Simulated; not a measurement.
A periodic structure is given below.

```cif
data_structure
_symmetry_space_group_name_H-M 'P 1'
_symmetry_Int_Tables_number 1
_cell_length_a 4.0253
_cell_length_b 3.2318
_cell_length_c 7.2135
_cell_angle_alpha 90.000
_cell_angle_beta 97.466
_cell_angle_gamma 90.000
_cell_volume 93.04
loop_
_atom_site_label
_atom_site_type_symbol
_atom_site_fract_x
_atom_site_fract_y
_atom_site_fract_z
_atom_site_occupancy
Hf1 Hf 0.28773 0.75000 0.66197 1
Hf2 Hf 0.71227 0.25000 0.33803 1
O1 O 0.85894 0.75000 0.17507 1
O2 O 0.14106 0.25000 0.82493 1
O3 O 0.23939 0.25000 0.45473 1
O4 O 0.76061 0.75000 0.54527 1
O5 O 0.51161 0.25000 0.82489 1
O6 O 0.48839 0.75000 0.17511 1
```

Work out the structure from the coordinates.

Answer. The material is HfO3. It is primitive monoclinic, space group P2_1/m (No. 11). In the cell are 2 Hf, 6 O, which makes 2 formula units. Coordination numbers (contacts within bonding distance): Hf 8 and O 3 to 4 (mean 3.3). Some metal-metal contacts may not be counted.

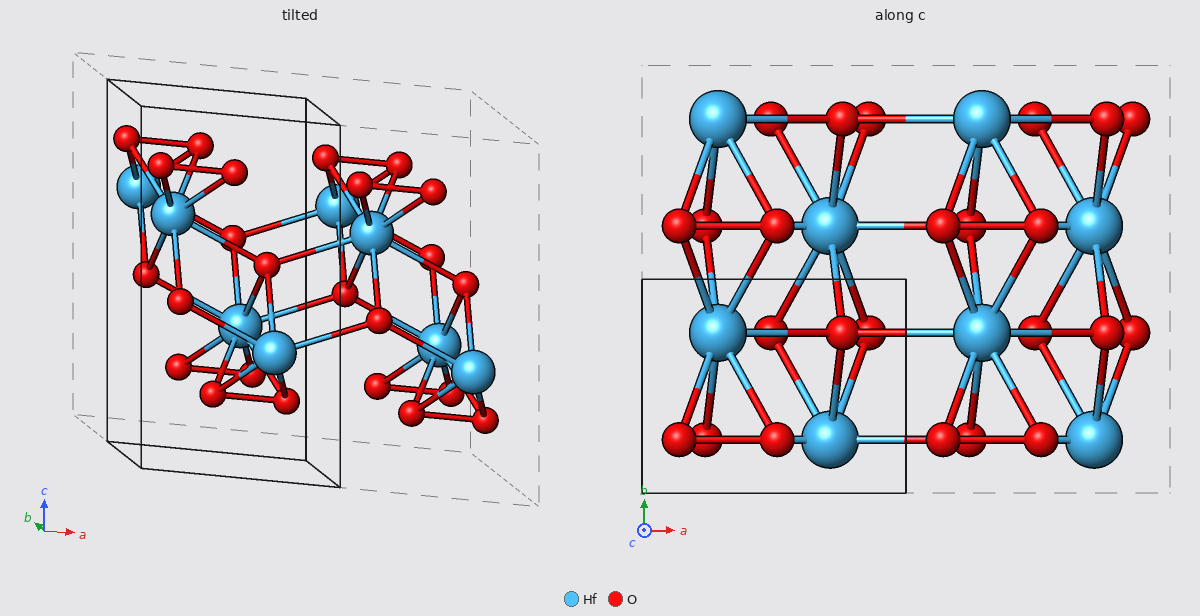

A ball-and-stick rendering, viewed slightly off an axis and along the c axis. The solid box is one conventional unit cell, and 2×2×1 cells are shown. Colours: hafnium blue, oxygen red.

The cell started as a structure listed in the Materials Project, with elements exchanged, so it need not be a known form of the compound. Earlier steps of the study, as a rule a relaxation of our own, may have changed the cell and positions, so they can lie some per cent off the listed ones. The program was used for an electronic-structure calculation on it.

The run behind this (8 atoms in its input, 2 SCF iterations) took 1.8 min (wall time) on 2 threads of Intel Xeon at 2.5 GHz (Skylake/Cascade Lake), with a peak memory of 0.73 GiB. The command was `dft run input.yaml --threads 2 --pin off --max-ram 5120MiB --backend cpu --events-out ev --progress --plain --runs-dir out`. The host was shared, and the program was a development build.
